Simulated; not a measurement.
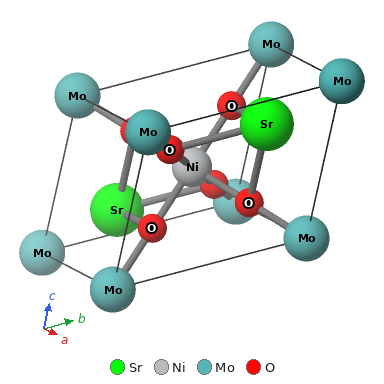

System: Sr₂NiMoO₆, space group Fm-3m (No. 225). The picture shows the cell.

Starting cell:
```xyz
10
Lattice="0.0000 3.9390 3.9390 3.9390 0.0000 3.9390 3.9390 3.9390 0.0000" Properties=species:S:1:pos:R:3 pbc="T T T"
Sr    1.9695    1.9695    1.9695
Sr    5.9085    5.9085    5.9085
Ni    3.9390    3.9390    3.9390
Mo    0.0000    0.0000    0.0000
O     1.9695    3.9390    3.9390
O     3.9390    1.9695    3.9390
O     5.9085    3.9390    3.9390
O     3.9390    5.9085    3.9390
O     3.9390    3.9390    1.9695
O     3.9390    3.9390    5.9085
```

Input of one of the runs behind the figure:
```
crystal:
  lattice:
    - [0.0, 3.939, 3.939]
    - [3.939, 0.0, 3.939]
    - [3.939, 3.939, 0.0]
  atoms:
    - { symbol: Sr, position: [0.25, 0.25, 0.25] }
    - { symbol: Sr, position: [0.75, 0.75, 0.75] }
    - { symbol: Ni, position: [0.5, 0.5, 0.5], spin: 2.0 }
    - { symbol: Mo, position: [0.0, 0.0, 0.0], spin: 1.0 }
    - { symbol: O, position: [0.75, 0.25, 0.25] }
    - { symbol: O, position: [0.25, 0.75, 0.25] }
    - { symbol: O, position: [0.25, 0.75, 0.75] }
    - { symbol: O, position: [0.75, 0.25, 0.75] }
    - { symbol: O, position: [0.25, 0.25, 0.75] }
    - { symbol: O, position: [0.75, 0.75, 0.25] }
basis:
  ecutwfc: 420
kpoints:
  mp_grid: { grid: [6, 6, 6] }
hamiltonian:
  xc: pbe
  hubbard:
    sites:
      - { species: Ni, l: d, u_eff: 6.2 }
      - { species: Mo, l: d, u_eff: 4.38 }
scf:
  occupations: { method: gaussian, width: 0.02 }
output:
  forces: true
  stress: true
  eigenvalues: true
  populations: true
magnetization:
  spin_polarized: true
relax:
  adjacent_minimum: "off"
  f_tol: 0.01
  max_steps: 60
  cell: { stress_tol: 0.05 }
```

Run as:
```bash
dft run input.yaml --threads 2 --pin off --max-ram 5120MiB --backend cpu --events-out ev --progress --plain --runs-dir out
```

Calculation: several magnetic starts of one crystal ranked with cell and atoms relaxed in each order, signs over the magnetic atoms (u up, d down); plane-wave DFT of a periodic cell, U on orthogonalised atomic d orbitals. Level: PBE. Hubbard U_eff: Mo 4.38 eV, Ni 6.2 eV.

```json
{"setting": "cell charge", "value": "0 e"}
{"setting": "exact exchange fraction", "value": "0"}
{"setting": "potentials", "value": "PAW default"}
{"setting": "wave cutoff", "value": "420 eV"}
{"setting": "k mesh", "value": "6x6x6"}
{"setting": "k shift", "value": "none"}
{"setting": "occupation rule", "value": "Gaussian"}
{"setting": "occupation width", "value": "0.02 eV"}
```

What does the calculation give for the energy above the lowest of each magnetic start? The cases: non-magnetic; ferromagnetic; ferrimagnetic (signs ud).

Ferrimagnetic (signs ud) ended ferromagnetic. Among these starts the lowest are ferromagnetic and ferrimagnetic (signs ud), which are equal within what the calculation resolves; non-magnetic is 264 meV/atom higher. In rising order: ferromagnetic (0), ferrimagnetic (signs ud) (0), non-magnetic (264), in meV/atom. The largest site moment, in μB, is 0.000 for non-magnetic, 1.722 for ferromagnetic and 1.722 for ferrimagnetic (signs ud). The final order is non-magnetic for non-magnetic, ferromagnetic for ferromagnetic and ferromagnetic for ferrimagnetic (signs ud).

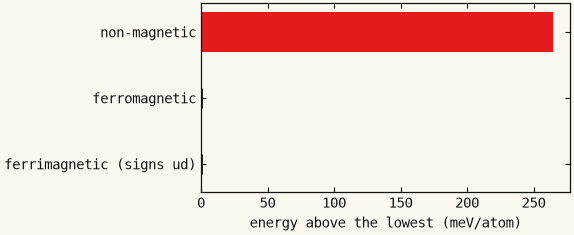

Note: filled bands differ between k-points; the state may not be the lowest.

Timing: 3 timed runs behind this (PBE+U cell relaxation; inputs of 10 atoms) took 79 s to 2.6 min of wall time each, on 2 threads of Arm Neoverse N1. The hosts were shared, so the times are rough. The program was a development build.
